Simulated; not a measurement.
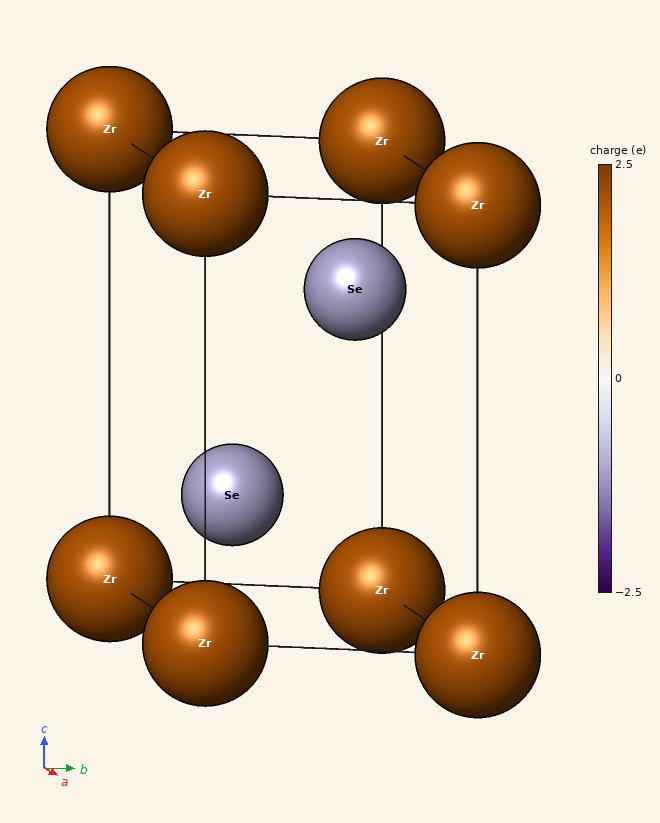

This spheres-only model is shown slightly off an axis. The wireframe shows the simulation cell. The atoms of this ZrSe2 cell are coloured by their Bader charge.

Calculation details: DFT, PAW plane waves, r2SCAN; a cutoff energy of 500 eV, a 6×6×4 k-point grid, Fermi-Dirac smearing of 0.078 eV, no spin polarisation.

Read the charges from the picture.

Most positive: Zr; most negative: Se. Charges: about Zr +2.0 e; Se -1.0 e.

Provenance: a structure as deposited in the Crystallography Open Database, scaled to 103.2 % of the listed volume. The geometry was optimised with DFT, PAW plane waves, r2SCAN.

Run time: the run behind this (3 atoms in its input) took 26 s of wall time on 2 threads of AMD EPYC 9R45 (Zen 5), with a peak memory of 0.65 GiB. The host was shared with other jobs. The program was a development build.
